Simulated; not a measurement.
Geometry relaxation of Al₈HO (part 1 of 3)

- system: Al₈HO (slab, 10 atoms in the cell)
- method: DFT PBEsol, scalar-relativistic, plane waves, PAW, no spin polarisation

The structure derives from a Materials Project entry. The input holds or restrains some coordinates. It belongs to a series of runs on one base structure; here: OH put at a bridge Al-Al site.

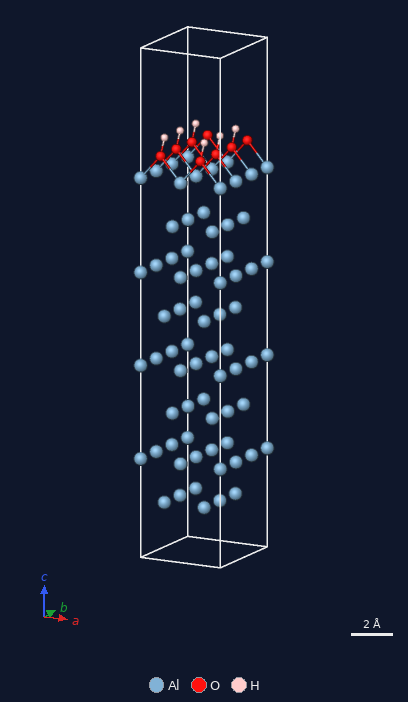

Figure 1. The structure as given in the input (ball-and-stick view of the 2 × 3 repeat of the cell, with the vacuum cut short, seen slightly off an axis). An atom can appear more than once, as a periodic image.

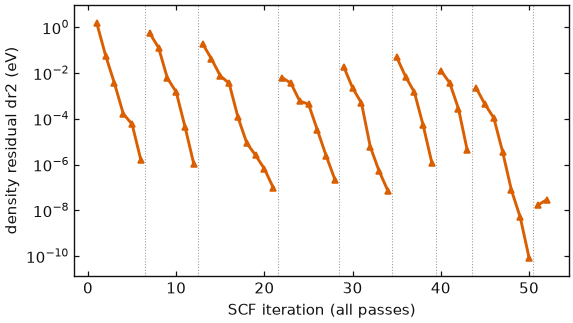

Figure 2. Convergence of the self-consistent field: density residual dr2 against the SCF iteration. The dotted lines part the SCF passes of the relaxation: geometry steps, rejected trials and re-solves on a re-selected basis. The 9 passes take 2 to 9 iterations each, 52 in all.

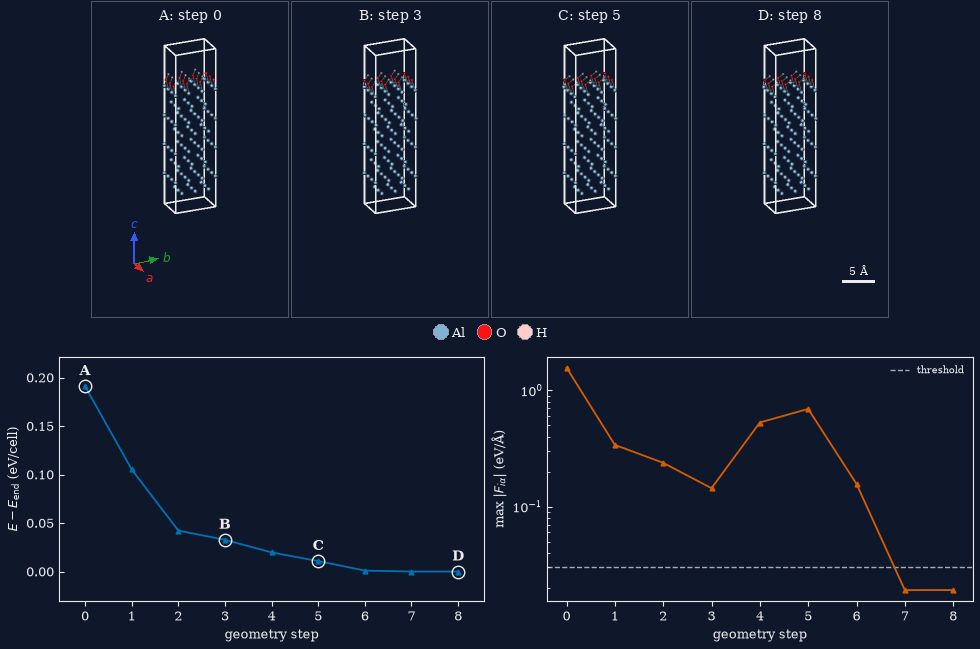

Figure 3. Frames of the restrained relaxation (ball-and-stick view of the 3 × 3 repeat of the cell, with the vacuum cut short, seen slightly off an axis) above the curves, on which the letters mark them (the first geometry is step 0 here and step 1 in the log).

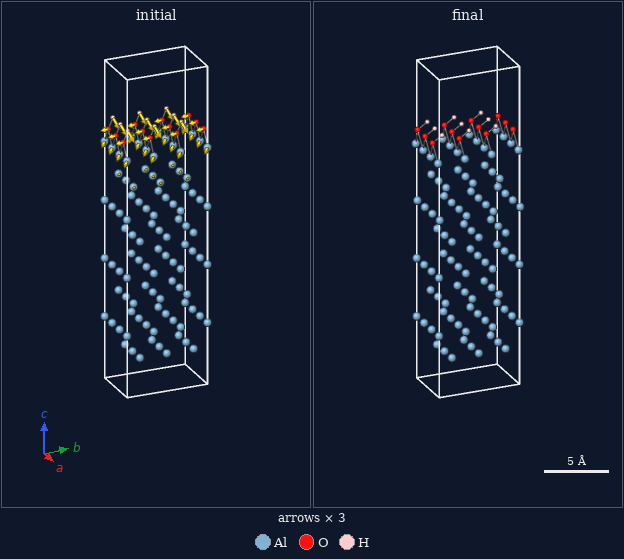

Figure 4. Before (left) and after (right) the restrained relaxation, at one scale (ball-and-stick view of the 3 × 3 repeat of the cell, with the vacuum cut short, seen slightly off an axis). The yellow arrows give the displacements, magnified 3 times. Over 8 geometry steps the energy falls by 0.191 eV per cell of the calculation. The largest force component goes from 1.6 to 0.019 eV/Å. H10 moves most: 0.38 Å. Largest moves by element: H 0.38 Å, O 0.22 Å, Al 0.21 Å. The cell doesn't change. Among the contacts that change: Al8–O9 1.871 → 1.980 Å, O9–H10 0.967 → 0.984 Å. Among the angles that change: Al8–O9–H10 133.3° → 111.7°, Al8–O9–H10 120.1° → 111.6°, O9–Al8–O9 98.6° → 91.5°. (Atoms are counted from 1 in the order of the input.)

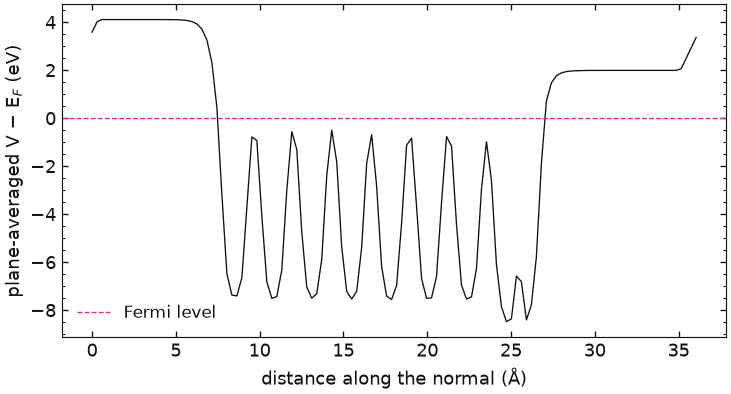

Figure 5. Plane average of the electrostatic potential energy of an electron across the cell, from the Fermi level. The vacuum level lies 1.99 eV above the Fermi level on the upper side and 4.10 eV on the lower.

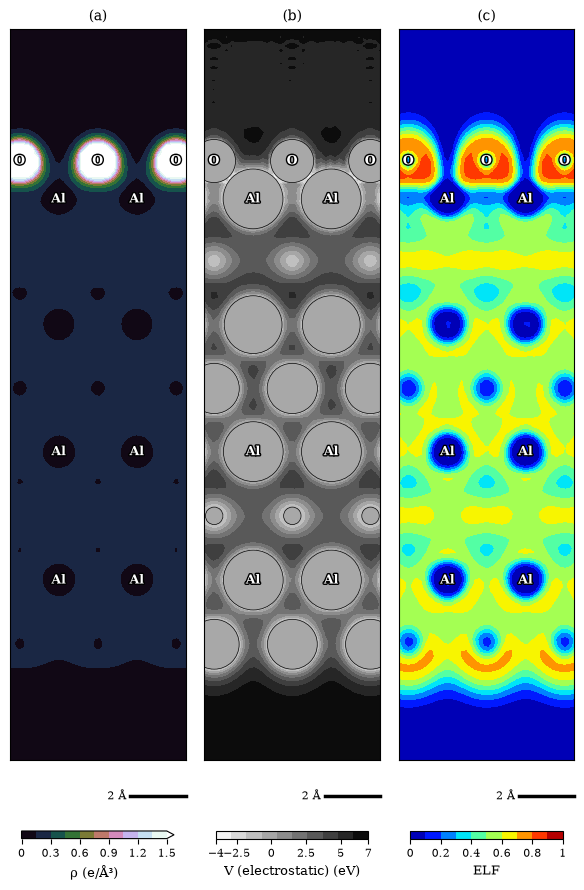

Figure 6. (a) valence electron density; (b) electrostatic potential (local pseudopotential plus Hartree) felt by an electron; (c) electron localisation function on the (010) plane of the calculation cell, a cut from vacuum to vacuum. Grey discs, where drawn, cover atomic cores. The section cuts through Al and O sites. Al–O (1.98 Å): ρ is about 0.51 e/Å³ halfway; the ELF is about 0.75 at the midpoint. The density dies away to nearly zero in the vacuum. The plotted fields are those of the smooth pseudo-waves, so they aren't physical inside the PAW spheres.

The input that produced these results follows, with the program's output.

### The input
```yaml
crystal:
  lattice:
    - [2.8362844922, 0.0, 0.0]
    - [-1.4181422461, 2.4562944226, 0.0]
    - [0.0, 0.0, 36.1937615421]
  atoms:
    - { symbol: Al, position: [0.3333333333, 0.6666666667, 0.2348471018] }
    - { symbol: Al, position: [0.0, 0.0, 0.2992376836] }
    - { symbol: Al, position: [0.6666666667, 0.3333333333, 0.3636282653] }
    - { symbol: Al, position: [0.0, 0.0, 0.4280188471] }
    - { symbol: Al, position: [0.3333333333, 0.6666666667, 0.4918984047] }
    - { symbol: Al, position: [0.0, 0.0, 0.5565679947] }
    - { symbol: Al, position: [0.6666666667, 0.3333333333, 0.6213095404] }
    - { symbol: Al, position: [0.0, 0.0, 0.6870105253] }
    - { symbol: O, position: [0.5, 1.0, 0.7207179917] }
    - { symbol: H, position: [0.5366542926, 1.1557378027, 0.745031574] }
basis:
  ecutwfc: 420
kpoints:
  mp_grid: { grid: [12, 12, 1] }
hamiltonian:
  xc: pbesol
scf:
  occupations: { method: gaussian, width: 0.1 }
output:
  forces: true
  eigenvalues: true
  write_density: true
  write_potential: true
  elf: true
  volumetric_format: npy
relax:
  adjacent_minimum: "off"
  f_tol: 0.03
  max_steps: 70
  constraints: [{ sites: [0, 1, 2, 3] }]
efield:
  axis: 3
  dipole_correction: true
  ramp_width: 0.04
```

Launch command:
```bash
dft run input.yaml --threads 2 --pin off --max-ram 5120MiB --backend cpu --events-out ev --progress --plain --runs-dir out
```

### Output
```
Engine: dft, x86_64-unknown-linux-gnu
Pseudopotentials: kind: paw
Pseudopotential: Al, paw, valence charge 3, recommended cutoff 420 eV (normal), Al.paw
Pseudopotential: O, paw, valence charge 6, recommended cutoff 420 eV (normal), O.paw
Pseudopotential: H, paw, valence charge 1, recommended cutoff 420 eV (normal), H.paw
Functional definition: PBEsol
  exchange = pbesol_x
  correlation = pbesol_c
Crystal: 10 atoms, lattice volume = 252.153 Å³
Basis set: ecut = 420 eV, 4957 PW (Γ), exchange–correlation on 40×40×486 points (8 copies of the dense FFT grid, shifted against one another)
Bands: 26, of which v1, the nominal top of the filled ones, is band 16 counted from 1 (15 counted from 0)
Symmetry: 1 space group operations
Space group: P1 (ITA 1), of the structure as read, at distance tolerance 6.3e-5 Å
k-points: 74 of 144 (time reversal used)
Non-local potential: Al, projectors of the file, l = 0: 2, l = 1: 2, l = 2: 1
Non-local potential: O, projectors of the file, l = 0: 2, l = 1: 2, l = 2: 1
Non-local potential: H, projectors of the file, l = 0: 2, l = 1: 1
PAW form: soft (Blöchl's): semilocal exchange-correlation on the pseudo side does not see the compensation charge
PAW frozen core: Al, regenerated for the run's functional, and the local potential with it (the file was generated under x = pbe(κ = 0.804, μ = 0.2195149727645171), c = pbe(β = 0.06672455060314922))
PAW frozen core: O, regenerated for the run's functional, and the local potential with it (the file was generated under x = pbe(κ = 0.804, μ = 0.2195149727645171), c = pbe(β = 0.06672455060314922))
PAW one-centre angular grid: Al, 110 points (default); XC on 64 Gauss nodes
PAW one-centre angular grid: O, 110 points (default); XC on 64 Gauss nodes
PAW one-centre angular grid: H, 110 points (default); XC on 64 Gauss nodes
Initial density: superposition of atomic densities (neutral atoms: chi_scale 0, normalization atom), corrected by the library's trained network
Initial wavefunctions: pseudopotential atomic-orbital guess
Functional: x = pbesol(κ = 0.804, μ = 0.12345679012345678), c = pbesol(β = 0.046)
SCF iter   1: F=—  HF=-4772.675474 eV  |F-HF|=—  |Δ(HF+E_count)|=         —  Δρ=4.52e-3  dr2=1.49e0  ethr=1.77e-3  p=0.089 e·Å  D=6.41e-2 V/Å  ΔV_dip=-2.32 eV  dr2_dipole=5.00e-1  V_vac-E_F(+/−)=1.81/4.13 eV  ⟨swp⟩=10.8  Hψ=14249  notcnv=0  defer=16
efield: sawtooth ramp at fractional position 0.9699 (placed from the atoms, in the widest stretch of the axis that holds none; the zero of the levels goes with the place), width 0.0400; the density the first Hamiltonian is built on has a dipole p = 0.089 e·Å; the dipole correction subtracts the counter field D = 6.41e-2 V/Å, which shifts the + side's vacuum level by -2.32 eV against the − side's; the planar-averaged density in the ramp window peaks in size at 1.4e-5 e/Å³
preconditioner: auto → LDOS  [metal: Δε(μ)=0.020 eV  Ē_g=7.871 eV  σ=0.100 eV  W_gap=0.11  n_scr=22 (ndim 8)  ℏωp=12.6 eV  f_vac=0.390  D(μ)=3.29/eV (n_scr^D=16)  β→1.0]
SCF iter   2: F=—  HF=-4772.650736 eV  |F-HF|=—  |Δ(HF+E_count)|=   2.47e-2  Δρ=2.63e-3  dr2=5.77e-2  ethr=1.77e-3  p=0.072 e·Å  D=5.16e-2 V/Å  ΔV_dip=-1.87 eV  dr2_dipole=1.25e-2  V_vac-E_F(+/−)=2.20/4.07 eV  ⟨swp⟩=1.7  Hψ=2731  notcnv=0  defer=169
SCF iter   3: F=—  HF=-4772.647092 eV  |F-HF|=—  |Δ(HF+E_count)|=   3.64e-3  Δρ=8.42e-4  dr2=3.56e-3  ethr=1.86e-4  p=0.073 e·Å  D=5.26e-2 V/Å  ΔV_dip=-1.90 eV  dr2_dipole=1.97e-3  V_vac-E_F(+/−)=2.24/4.14 eV  ⟨swp⟩=2.1  Hψ=2720  notcnv=0  defer=237
SCF iter   4: F=—  HF=-4772.646660 eV  |F-HF|=—  |Δ(HF+E_count)|=   4.31e-4  Δρ=2.01e-4  dr2=1.66e-4  ethr=1.15e-5  p=0.070 e·Å  D=5.04e-2 V/Å  ΔV_dip=-1.82 eV  dr2_dipole=4.96e-5  V_vac-E_F(+/−)=2.30/4.13 eV  ⟨swp⟩=2.0  Hψ=2928  notcnv=0  defer=180
SCF iter   5: F=—  HF=-4772.646671 eV  |F-HF|=—  |Δ(HF+E_count)|=   1.06e-5  Δρ=1.19e-4  dr2=5.77e-5  ethr=5.37e-7  p=0.068 e·Å  D=4.89e-2 V/Å  ΔV_dip=-1.77 eV  dr2_dipole=3.24e-6  V_vac-E_F(+/−)=2.36/4.13 eV  ⟨swp⟩=2.2  Hψ=2802  notcnv=0  defer=180
SCF iter   6: F=-4772.646663 eV  HF=-4772.646664 eV  |F-HF|=1.20e-6  |Δ(HF+E_count)|=   6.90e-6  Δρ=1.26e-5  dr2=1.54e-6  ethr=7.26e-8  p=0.068 e·Å  D=4.88e-2 V/Å  ΔV_dip=-1.76 eV  dr2_dipole=1.32e-6  V_vac-E_F(+/−)=2.37/4.13 eV  ⟨swp⟩=23.3  Hψ=22425  notcnv=0
SCF 1 converged in 6 iterations: F = -4772.646663 eV  dr2 = 1.54e-6
  greatest PAW one-centre occupation: 0.868 electrons in one spin orbital (limit 2), on the O atom at site 8 (counted from 0), in its partial waves of l = 0
relax step   1: F+E_penalty+E_count = -4772.64666299 eV  Δ(F+E_penalty+E_count) = +0.000e0 eV  max|allowed force component| = 1.571e0 eV/Å  Δτ_max = 0.0000 Å  (6 SCF iters, dr2 threshold 2.25e-5 eV, accepted)
Initial density: handed on by an earlier stage of this run
Initial wavefunctions: those handed on with the density
iter 1 solved again at ethr=1.72e-3 eV; its pass at ethr=3.10e-3 eV (dr2=5.33e-1 eV) is discarded
SCF iter   1: F=—  HF=-4772.801051 eV  |F-HF|=—  |Δ(HF+E_count)|=         —  Δρ=1.47e-2  dr2=5.47e-1  ethr=1.72e-3  p=0.068 e·Å  D=4.88e-2 V/Å  ΔV_dip=-1.76 eV  dr2_dipole=4.68e-3  V_vac-E_F(+/−)=2.38/4.15 eV  ⟨swp⟩=1.1  Hψ=9578  notcnv=0  defer=201
efield: sawtooth ramp at fractional position 0.9699 (handed on by an earlier solve), width 0.0400; the density the first Hamiltonian is built on has a dipole p = 0.068 e·Å; the dipole correction subtracts the counter field D = 4.88e-2 V/Å, which shifts the + side's vacuum level by -1.76 eV against the − side's; the planar-averaged density in the ramp window peaks in size at 2.2e-6 e/Å³
preconditioner: auto → LDOS  [metal: Δε(μ)=0.027 eV  Ē_g=7.917 eV  σ=0.100 eV  W_gap=0.15  n_scr=22 (ndim 8)  ℏωp=12.6 eV  f_vac=0.400  D(μ)=3.83/eV (n_scr^D=18)  β→1.0]
SCF iter   2: F=—  HF=-4772.761958 eV  |F-HF|=—  |Δ(HF+E_count)|=   3.91e-2  Δρ=5.36e-3  dr2=1.29e-1  ethr=1.72e-3  p=0.070 e·Å  D=5.05e-2 V/Å  ΔV_dip=-1.83 eV  dr2_dipole=1.46e-3  V_vac-E_F(+/−)=2.31/4.14 eV  ⟨swp⟩=2.5  Hψ=3315  notcnv=0  defer=201
SCF iter   3: F=—  HF=-4772.733106 eV  |F-HF|=—  |Δ(HF+E_count)|=   2.89e-2  Δρ=1.33e-3  dr2=5.97e-3  ethr=4.17e-4  p=0.068 e·Å  D=4.90e-2 V/Å  ΔV_dip=-1.77 eV  dr2_dipole=2.39e-3  V_vac-E_F(+/−)=2.37/4.15 eV  ⟨swp⟩=2.1  Hψ=3263  notcnv=0  defer=234
SCF iter   4: F=—  HF=-4772.732551 eV  |F-HF|=—  |Δ(HF+E_count)|=   5.55e-4  Δρ=3.09e-4  dr2=1.48e-3  ethr=1.92e-5  p=0.068 e·Å  D=4.84e-2 V/Å  ΔV_dip=-1.75 eV  dr2_dipole=1.14e-3  V_vac-E_F(+/−)=2.40/4.15 eV  ⟨swp⟩=2.5  Hψ=3332  notcnv=0  defer=256
SCF iter   5: F=—  HF=-4772.732525 eV  |F-HF|=—  |Δ(HF+E_count)|=   2.61e-5  Δρ=1.50e-4  dr2=4.44e-5  ethr=3.23e-7  p=0.067 e·Å  D=4.80e-2 V/Å  ΔV_dip=-1.74 eV  dr2_dipole=2.38e-8  V_vac-E_F(+/−)=2.41/4.15 eV  ⟨swp⟩=22.6  Hψ=22782  notcnv=0
SCF iter   6: F=-4772.732519 eV  HF=-4772.732518 eV  |F-HF|=1.05e-6  |Δ(HF+E_count)|=   6.40e-6  Δρ=1.73e-5  dr2=1.04e-6  ethr=1.43e-7  p=0.067 e·Å  D=4.81e-2 V/Å  ΔV_dip=-1.74 eV  dr2_dipole=1.26e-11  V_vac-E_F(+/−)=2.41/4.15 eV  ⟨swp⟩=15.6  Hψ=20264  notcnv=0
SCF 2 converged in 6 iterations: F = -4772.732519 eV  dr2 = 1.04e-6
  greatest PAW one-centre occupation: 0.866 electrons in one spin orbital (limit 2), on the O atom at site 8 (counted from 0), in its partial waves of l = 0
relax step   2: F+E_penalty+E_count = -4772.73251948 eV  Δ(F+E_penalty+E_count) = -8.586e-2 eV  max|allowed force component| = 3.399e-1 eV/Å  Δτ_max = 0.1900 Å  (6 SCF iters, dr2 threshold 1.00e-4 eV, accepted)
iter 1 solved again at ethr=6.07e-4 eV; its pass at ethr=3.10e-3 eV (dr2=1.88e-1 eV) is discarded
```

Timing: the PBEsol relaxation behind this (10 atoms in its input) took 4.4 min of wall time on 2 threads of Intel Xeon at 2.7 GHz, with a peak memory of 0.77 GiB. The host was shared, so the time is rough. The program was a development build.
